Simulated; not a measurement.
A series of calculations on RbMnF3

## 1. Relaxation

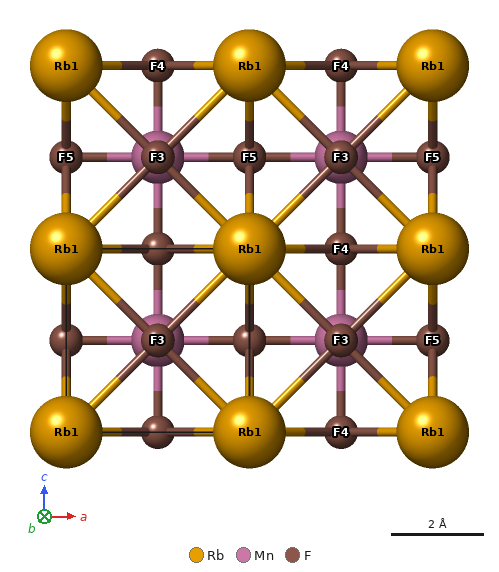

A crystal of RbMnF$_{3}$ (set up in Pm-3m), before the relaxation. The picture is a ball-and-stick view of the cell of the calculation, repeated 2 × 1 × 2 with one cell outlined, seen along the b axis.

Case: relaxed at 25 GPa.

These are results of DFT PBE, scalar-relativistic, plane waves, PAW, not measurements.

Input file:
```yaml
crystal:
  lattice:
    - [3.99552292, 0.0, 0.0]
    - [0.0, 3.99552292, 0.0]
    - [0.0, 0.0, 3.99552292]
  atoms:
    - { symbol: Rb, position: [0.0, 0.0, 0.0] }
    - { symbol: Mn, position: [0.5, 0.5, 0.5], spin: 4.52 }
    - { symbol: F, position: [0.5, 0.0, 0.5] }
    - { symbol: F, position: [0.5, 0.5, 0.0] }
    - { symbol: F, position: [0.0, 0.5, 0.5] }
basis:
  ecutwfc: 420
kpoints:
  mp_grid: { grid: [8, 8, 8] }
hamiltonian:
  xc: pbe
scf:
  occupations: { method: gaussian, width: 0.02 }
output:
  forces: true
  stress: true
  eigenvalues: true
  populations: true
magnetization:
  spin_polarized: true
relax:
  adjacent_minimum: "off"
  f_tol: 0.008
  max_steps: 50
  cell: { stress_tol: 0.08, p_target: 25.0 }
```

Launched with:
```bash
dft run input.yaml --threads 1 --pin off --max-ram 2560MiB --backend cpu --events-out ev --progress --plain --runs-dir out
```

Question: What does the optimiser find from here?

Answer: The atoms keep their places relative to the cell (all moves are under 0.005 Å). Cell: a = b = c 3.996 → 3.976 Å (−0.5 %). Volume −1.5 %. Some distances before and after: Rb1–Mn2 3.460 → 3.443 Å, Rb1–F3 2.825 → 2.811 Å, Mn2–F3 1.998 → 1.988 Å. The space group stays Pm-3m (No. 221). The energy rises by 27.6 meV per atom in 1 accepted move (2 points after the start). With the target pressure of 25 GPa, the enthalpy E + pV changes by −1.4 meV per atom. All forces vanish by symmetry, so only the cell relaxes. Pressure: 22.59 GPa at the start and 24.93 GPa at the end. At 1 point the geometry stayed and the basis and grid were re-selected for the new cell (energy shift of 0.6 meV per atom at most each time).

## 2. Relaxation

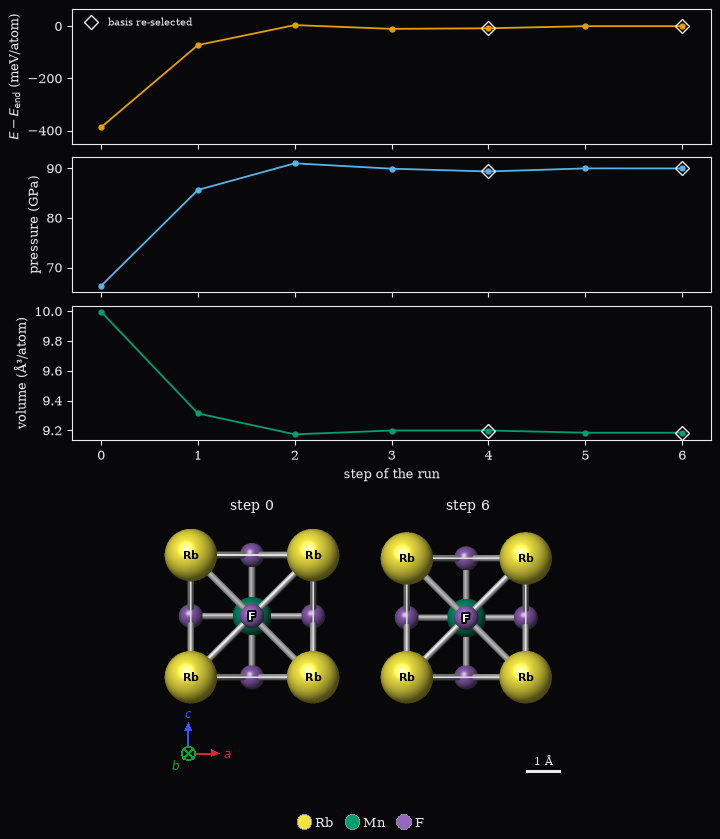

First and last geometry of a relaxation of crystalline RbMnF$_{3}$ (set up in Pm-3m), with the history of the run. A ball-and-stick model of the cell of the calculation, seen along the b axis.

Case: relaxed at 90 GPa.

Method: DFT PBE, scalar-relativistic, plane waves, PAW. (plane-wave cutoff 420 eV; k-point mesh 10 × 10 × 10; occupations gaussian; smearing width 0.1 eV; target pressure 90 GPa; collinear spin; cell and atoms relaxed; force threshold 0.008 eV/Å; at most 50 steps)

**Did the run converge, and what did it change?**

It converged. The atoms keep their places relative to the cell (all moves are under 0.005 Å). The volume changes by −8.1 %, with a = b = c 3.684 → 3.581 Å (−2.8 %). Some distances before and after: Rb–Rb 3.684 → 3.581 Å, Mn–Rb 3.190 → 3.101 Å, F–Rb 2.605 → 2.532 Å, F–Mn 1.842 → 1.791 Å. The space group stays Pm-3m (No. 221). After 4 accepted moves (6 points after the start) the energy has risen by 387 meV per atom. With the target pressure of 90 GPa, the enthalpy E + pV changes by −68.7 meV per atom. All forces vanish by symmetry, so only the cell relaxes. The pressure goes from 66.29 to 89.99 GPa. The SCF was repeated twice at an unchanged geometry on a basis and grid sized afresh for the cell, which shifted the energy by 2.1 meV per atom at most. The run took 95 s on 1 thread of Intel(R) Xeon(R) Platinum 8259CL CPU @ 2.50GHz (Skylake/Cascade Lake) (shared host), peak memory 0.5 GiB.

## 3. Series

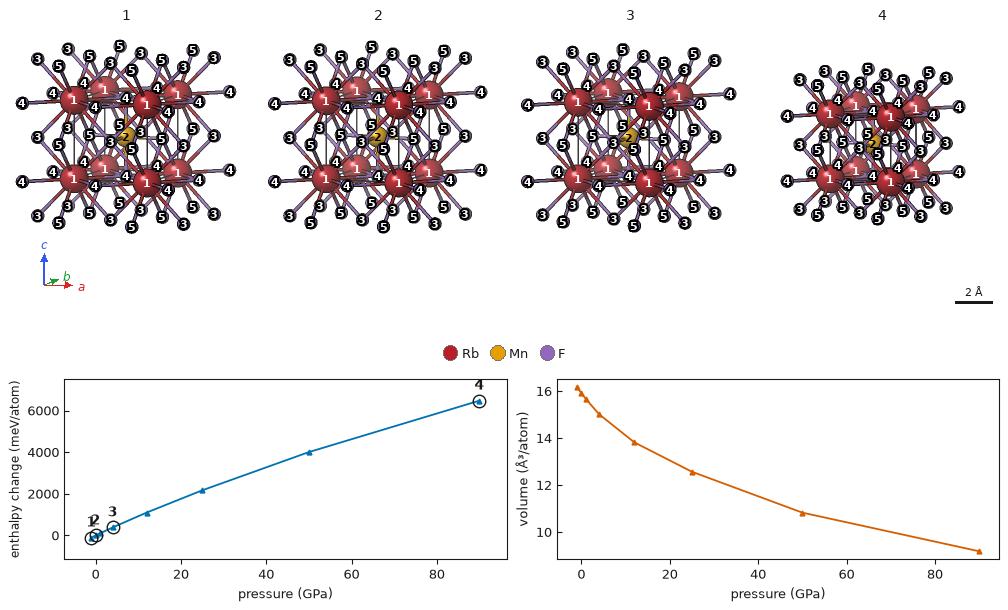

Members of a series of calculations on solid RbMnF₃ (set up in Pm-3m), marked on the first curve. A ball-and-stick model of the cell of the calculation, seen slightly off an axis.

Method: DFT PBE, scalar-relativistic, plane waves, PAW. Settings: plane-wave cutoff 420 eV; occupations gaussian; collinear spin. The k-mesh is chosen for each cell (6×6×6, 8×8×8, 10×10×10). Smearing widths differ between the runs.

Describe the series.

Answer. The structure is relaxed at several pressures. 1 (pressure −1.0 GPa): enthalpy change −100 meV/atom, volume 16.18 Å³ per atom. 2 (pressure 0.0 GPa): enthalpy change 0.0 meV/atom, volume 15.91 Å³ per atom. 3 (pressure 4.0 GPa): enthalpy change 386 meV/atom, volume 15.02 Å³ per atom. 4 (pressure 90.0 GPa): enthalpy change 6477 meV/atom, volume 9.18 Å³ per atom. The rest compares 1 with 4. The drawn cell changes as follows: a = b = c 4.325 → 3.581 Å (−17.2 %); the volume changes by −43.2 %. Among the bonded contacts that change: F–Rb 3.058 → 2.532 Å, F–Mn 2.162 → 1.791 Å.
